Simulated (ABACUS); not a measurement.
## Band-structure run of BaF2

The run: band-structure run of BaF2 (Fm-3m, 3 atoms in the cell). Method and program: Kohn-Sham DFT of a periodic cell, SOGGA, SSSP 1.3 efficiency PBE (ABACUS 3.10.1).

The structure derives from an entry of the Crystallography Open Database.

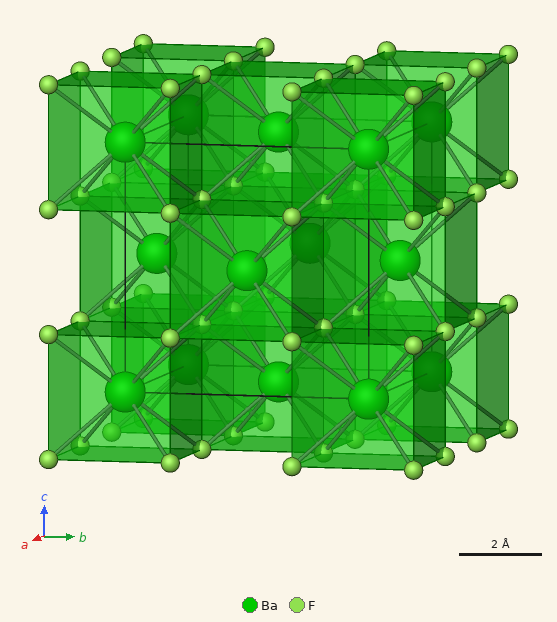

Fig. 1: The input geometry (polyhedral view of the cell 4 times as large as that of the calculation, set on its symmetry axes, seen slightly off an axis; polyhedra are completed across the faces of the cell).

### Input
```python
"""ABACUS run from a structure file: ASE reads it, the script writes STRU, KPT and INPUT."""
import re
import subprocess
import spglib
from ase import Atoms
from ase.io import read
from ase.units import Bohr

atoms = read("BaF2.cif")
cell, frac, numbers = spglib.standardize_cell((atoms.cell[:], atoms.get_scaled_positions(), atoms.numbers), to_primitive=True, symprec=1e-4)
atoms = Atoms(numbers=numbers, cell=cell, scaled_positions=frac, pbc=True)  # the primitive cell
atoms = atoms[(-atoms.numbers).argsort(kind="stable")]  # ABACUS lists atoms element by element
pseudo = {'Ba': 'Ba.pbe-spn-kjpaw_psl.1.0.0.UPF', 'F': 'f_pbe_v1.4.uspp.F.UPF'}
orbital = {}
magmoms = None
kmesh = [6, 6, 6]
params = {
    'suffix': 'BaF2',
    'calculation': 'scf',
    'basis_type': 'pw',
    'pseudo_dir': './',
    'symmetry': 1,
    'dft_functional': 'GGA_X_SOGGA+GGA_C_PBE',
    'ecutwfc': 55,
    'pseudo_rcut': 10,
    'nspin': 1,
    'nbands': 22,
    'ks_solver': 'dav',
    'smearing_method': 'fd',
    'smearing_sigma': 0.00367493,
    'scf_thr': 1e-08,
    'scf_nmax': 100,
    'mixing_type': 'broyden',
    'mixing_beta': 0.7,
    'cal_force': 1,
    'cal_stress': 1,
    'ecutrho': 440,
    'out_chg': 1,
    'kpar': 4,
}

symbols = atoms.get_chemical_symbols()
elements = list(dict.fromkeys(symbols))
lines = ["ATOMIC_SPECIES"] + [f"{e} {atoms.get_masses()[symbols.index(e)]:.4f} {pseudo[e]}" for e in elements]
if orbital:
    lines += ["", "NUMERICAL_ORBITAL"] + [orbital[e] for e in elements]
lines += ["", "LATTICE_CONSTANT", f"{1 / Bohr:.10f}", "", "LATTICE_VECTORS"]
lines += [" ".join(f"{x:.10f}" for x in v) for v in atoms.cell]
lines += ["", "ATOMIC_POSITIONS", "Direct"]
for e in elements:
    lines += ["", e, "0.0", str(symbols.count(e))]
    for i, p in enumerate(atoms.get_scaled_positions(wrap=False)):
        if symbols[i] == e:
            mag = "" if magmoms is None else " mag " + " ".join(str(x) for x in (magmoms[i] if isinstance(magmoms[i], list) else [magmoms[i]]))
            lines.append(" ".join(f"{x:.10f}" for x in p) + " 1 1 1" + mag)
open("STRU", "w").write("\n".join(lines) + "\n")
open("KPT", "w").write("K_POINTS\n0\nGamma\n%d %d %d 0 0 0\n" % tuple(kmesh))
open("INPUT", "w").write("INPUT_PARAMETERS\n" + "".join(f"{k:<20s}{v}\n" for k, v in params.items()))

done = subprocess.run(['mpirun', '-np', '4', 'abacus'])
if done.returncode:
    raise SystemExit(done.returncode)
log = open("OUT.BaF2/running_scf.log").read()
print("final energy (eV):", re.findall(r"FINAL_ETOT_IS (\S+)", log))
```

### File BaF2.cif
```
data_BaF2
_cell_length_a 6.20010000
_cell_length_b 6.20010000
_cell_length_c 6.20010000
_cell_angle_alpha 90.00000000
_cell_angle_beta 90.00000000
_cell_angle_gamma 90.00000000
_space_group_name_H-M_alt 'Fm-3m'
_space_group_name_Hall '-F 4 2 3'
_space_group_IT_number 225
loop_
_space_group_symop_operation_xyz
'x,y,z'
'-x,-y,-z'
'-y,x,z'
'y,-x,-z'
'-x,-y,z'
'x,y,-z'
'y,-x,z'
'-y,x,-z'
'x,-y,-z'
'-x,y,z'
'-y,-x,-z'
'y,x,z'
'-x,y,-z'
'x,-y,z'
'y,x,-z'
'-y,-x,z'
'z,x,y'
'-z,-x,-y'
'z,-y,x'
'-z,y,-x'
'z,-x,-y'
'-z,x,y'
'z,y,-x'
'-z,-y,x'
'-z,x,-y'
'z,-x,y'
'-z,-y,-x'
'z,y,x'
'-z,-x,y'
'z,x,-y'
'-z,y,x'
'z,-y,-x'
'y,z,x'
'-y,-z,-x'
'x,z,-y'
'-x,-z,y'
'-y,z,-x'
'y,-z,x'
'-x,z,y'
'x,-z,-y'
'-y,-z,x'
'y,z,-x'
'-x,-z,-y'
'x,z,y'
'y,-z,-x'
'-y,z,x'
'x,-z,y'
'-x,z,-y'
'x,y+1/2,z+1/2'
'-x,-y+1/2,-z+1/2'
'-y,x+1/2,z+1/2'
'y,-x+1/2,-z+1/2'
'-x,-y+1/2,z+1/2'
'x,y+1/2,-z+1/2'
'y,-x+1/2,z+1/2'
'-y,x+1/2,-z+1/2'
'x,-y+1/2,-z+1/2'
'-x,y+1/2,z+1/2'
'-y,-x+1/2,-z+1/2'
'y,x+1/2,z+1/2'
'-x,y+1/2,-z+1/2'
'x,-y+1/2,z+1/2'
'y,x+1/2,-z+1/2'
'-y,-x+1/2,z+1/2'
'z,x+1/2,y+1/2'
'-z,-x+1/2,-y+1/2'
'z,-y+1/2,x+1/2'
'-z,y+1/2,-x+1/2'
'z,-x+1/2,-y+1/2'
'-z,x+1/2,y+1/2'
'z,y+1/2,-x+1/2'
'-z,-y+1/2,x+1/2'
'-z,x+1/2,-y+1/2'
'z,-x+1/2,y+1/2'
'-z,-y+1/2,-x+1/2'
'z,y+1/2,x+1/2'
'-z,-x+1/2,y+1/2'
'z,x+1/2,-y+1/2'
'-z,y+1/2,x+1/2'
'z,-y+1/2,-x+1/2'
'y,z+1/2,x+1/2'
'-y,-z+1/2,-x+1/2'
'x,z+1/2,-y+1/2'
'-x,-z+1/2,y+1/2'
'-y,z+1/2,-x+1/2'
'y,-z+1/2,x+1/2'
'-x,z+1/2,y+1/2'
'x,-z+1/2,-y+1/2'
'-y,-z+1/2,x+1/2'
'y,z+1/2,-x+1/2'
'-x,-z+1/2,-y+1/2'
'x,z+1/2,y+1/2'
'y,-z+1/2,-x+1/2'
'-y,z+1/2,x+1/2'
'x,-z+1/2,y+1/2'
'-x,z+1/2,-y+1/2'
'x+1/2,y,z+1/2'
'-x+1/2,-y,-z+1/2'
'-y+1/2,x,z+1/2'
'y+1/2,-x,-z+1/2'
'-x+1/2,-y,z+1/2'
'x+1/2,y,-z+1/2'
'y+1/2,-x,z+1/2'
'-y+1/2,x,-z+1/2'
'x+1/2,-y,-z+1/2'
'-x+1/2,y,z+1/2'
'-y+1/2,-x,-z+1/2'
'y+1/2,x,z+1/2'
'-x+1/2,y,-z+1/2'
'x+1/2,-y,z+1/2'
'y+1/2,x,-z+1/2'
'-y+1/2,-x,z+1/2'
'z+1/2,x,y+1/2'
'-z+1/2,-x,-y+1/2'
'z+1/2,-y,x+1/2'
'-z+1/2,y,-x+1/2'
'z+1/2,-x,-y+1/2'
'-z+1/2,x,y+1/2'
'z+1/2,y,-x+1/2'
'-z+1/2,-y,x+1/2'
'-z+1/2,x,-y+1/2'
'z+1/2,-x,y+1/2'
'-z+1/2,-y,-x+1/2'
'z+1/2,y,x+1/2'
'-z+1/2,-x,y+1/2'
'z+1/2,x,-y+1/2'
'-z+1/2,y,x+1/2'
'z+1/2,-y,-x+1/2'
'y+1/2,z,x+1/2'
'-y+1/2,-z,-x+1/2'
'x+1/2,z,-y+1/2'
'-x+1/2,-z,y+1/2'
'-y+1/2,z,-x+1/2'
'y+1/2,-z,x+1/2'
'-x+1/2,z,y+1/2'
'x+1/2,-z,-y+1/2'
'-y+1/2,-z,x+1/2'
'y+1/2,z,-x+1/2'
'-x+1/2,-z,-y+1/2'
'x+1/2,z,y+1/2'
'y+1/2,-z,-x+1/2'
'-y+1/2,z,x+1/2'
'x+1/2,-z,y+1/2'
'-x+1/2,z,-y+1/2'
'x+1/2,y+1/2,z'
'-x+1/2,-y+1/2,-z'
'-y+1/2,x+1/2,z'
'y+1/2,-x+1/2,-z'
'-x+1/2,-y+1/2,z'
'x+1/2,y+1/2,-z'
'y+1/2,-x+1/2,z'
'-y+1/2,x+1/2,-z'
'x+1/2,-y+1/2,-z'
'-x+1/2,y+1/2,z'
'-y+1/2,-x+1/2,-z'
'y+1/2,x+1/2,z'
'-x+1/2,y+1/2,-z'
'x+1/2,-y+1/2,z'
'y+1/2,x+1/2,-z'
'-y+1/2,-x+1/2,z'
'z+1/2,x+1/2,y'
'-z+1/2,-x+1/2,-y'
'z+1/2,-y+1/2,x'
'-z+1/2,y+1/2,-x'
'z+1/2,-x+1/2,-y'
'-z+1/2,x+1/2,y'
'z+1/2,y+1/2,-x'
'-z+1/2,-y+1/2,x'
'-z+1/2,x+1/2,-y'
'z+1/2,-x+1/2,y'
'-z+1/2,-y+1/2,-x'
'z+1/2,y+1/2,x'
'-z+1/2,-x+1/2,y'
'z+1/2,x+1/2,-y'
'-z+1/2,y+1/2,x'
'z+1/2,-y+1/2,-x'
'y+1/2,z+1/2,x'
'-y+1/2,-z+1/2,-x'
'x+1/2,z+1/2,-y'
'-x+1/2,-z+1/2,y'
'-y+1/2,z+1/2,-x'
'y+1/2,-z+1/2,x'
'-x+1/2,z+1/2,y'
'x+1/2,-z+1/2,-y'
'-y+1/2,-z+1/2,x'
'y+1/2,z+1/2,-x'
'-x+1/2,-z+1/2,-y'
'x+1/2,z+1/2,y'
'y+1/2,-z+1/2,-x'
'-y+1/2,z+1/2,x'
'x+1/2,-z+1/2,y'
'-x+1/2,z+1/2,-y'
loop_
_atom_site_label
_atom_site_type_symbol
_atom_site_symmetry_multiplicity
_atom_site_Wyckoff_symbol
_atom_site_fract_x
_atom_site_fract_y
_atom_site_fract_z
_atom_site_occupancy
Ba1 Ba 4 a 0.0000000000 0.0000000000 0.0000000000 1
F1 F 8 c 0.2500000000 0.2500000000 0.7500000000 1
```

### File INPUT
```
INPUT_PARAMETERS
suffix              BaF2
calculation         scf
basis_type          pw
pseudo_dir          ./
symmetry            1
dft_functional      GGA_X_SOGGA+GGA_C_PBE
ecutwfc             55
pseudo_rcut         10
nspin               1
nbands              22
ks_solver           dav
smearing_method     fd
smearing_sigma      0.00367493
scf_thr             1e-08
scf_nmax            100
mixing_type         broyden
mixing_beta         0.7
cal_force           1
cal_stress          1
ecutrho             440
out_chg             1
kpar                4
```

### File STRU
```
ATOMIC_SPECIES
Ba 137.3270 Ba.pbe-spn-kjpaw_psl.1.0.0.UPF
F 18.9984 f_pbe_v1.4.uspp.F.UPF

LATTICE_CONSTANT
1.8897261258

LATTICE_VECTORS
0.0000000000 3.1000500000 3.1000500000
3.1000500000 0.0000000000 3.1000500000
3.1000500000 3.1000500000 0.0000000000

ATOMIC_POSITIONS
Direct

Ba
0.0
1
0.0000000000 0.0000000000 -0.0000000000 1 1 1

F
0.0
2
0.7500000000 0.7500000000 0.7500000000 1 1 1
0.2500000000 0.2500000000 0.2500000000 1 1 1
```

### File KPT
```
K_POINTS
0
Gamma
6 6 6 0 0 0
```

Run on 4 threads of Intel Xeon (Sapphire Rapids), 16 GiB of memory available, shared host.

Command:
```bash
OMP_NUM_THREADS=1 python run_abacus.py > log
```

### Log
```
ABACUS v3.10.1

               Atomic-orbital Based Ab-initio Computation at UStc

 ------------------------------------------------------------------------------------

 READING GENERAL INFORMATION
                           global_out_dir = OUT.BaF2/
                           global_in_card = INPUT
                               pseudo_dir = ./
                              orbital_dir =
                                    DSIZE = 4
                                    GSIZE = 1

 READING UNITCELL INFORMATION
                                    ntype = 2
                  lattice constant (Bohr) = 1.88973
              lattice constant (Angstrom) = 1

 READING ATOM TYPE 1
                               atom label = Ba
                      L=0, number of zeta = 1
                      L=1, number of zeta = 1
                      L=2, number of zeta = 1
             number of atom for this type = 1

 READING ATOM TYPE 2
                               atom label = F
                      L=0, number of zeta = 1
                      L=1, number of zeta = 1
                      L=2, number of zeta = 1
             number of atom for this type = 2

                        TOTAL ATOM NUMBER = 3
DIRECT COORDINATES
    atom                   x                   y                   z     mag                  vx                  vy                  vz
taud_Ba1            0.0000000000        0.0000000000        0.0000000000  0.0000        0.0000000000        0.0000000000        0.0000000000
taud_F1            0.7500000000        0.7500000000        0.7500000000  0.0000        0.0000000000        0.0000000000        0.0000000000
taud_F2            0.2500000000        0.2500000000        0.2500000000  0.0000        0.0000000000        0.0000000000        0.0000000000

                          Volume (Bohr^3) = 402.099
                             Volume (A^3) = 59.5848

 Lattice vectors: (Cartesian coordinate: in unit of a_0)
                   +0            +3.10005            +3.10005
             +3.10005                  +0            +3.10005
             +3.10005            +3.10005                  +0
 Reciprocal vectors: (Cartesian coordinate: in unit of 2 pi/a_0)
            -0.161288           +0.161288           +0.161288
            +0.161288           -0.161288           +0.161288
            +0.161288           +0.161288           -0.161288
 The esolver type has been set to : ksdft_pw

 !!!!!!!!!!!!!!!!!!!!!!!!!!!!!!!!!!!!!!!!!!!!!!!!!!!!!!!!!
                         NOTICE
 !!!!!!!!!!!!!!!!!!!!!!!!!!!!!!!!!!!!!!!!!!!!!!!!!!!!!!!!!

 PAW POTENTIAL IS NOT SUPPORTED
 CHECK IN FILE : OUT.BaF2/warning.log

 !!!!!!!!!!!!!!!!!!!!!!!!!!!!!!!!!!!!!!!!!!!!!!!!!!!!!!!!!
                         NOTICE
 !!!!!!!!!!!!!!!!!!!!!!!!!!!!!!!!!!!!!!!!!!!!!!!!!!!!!!!!!
 Check in file : OUT.BaF2/warning.log
```

### Outcome

- outcome: refused by the program
- space group (tolerance 0.01 Å): Fm-3m (225)
- electrons treated: 24

### What went wrong

The program refused the input: “PAW POTENTIAL IS NOT SUPPORTED”

The SOGGA band structure behind this (3 atoms in its input) lasted 0.69 s of wall time on 4 MPI ranks of Intel Xeon Platinum 8488C (Sapphire Rapids). The machine was shared with other jobs, which can slow a run.
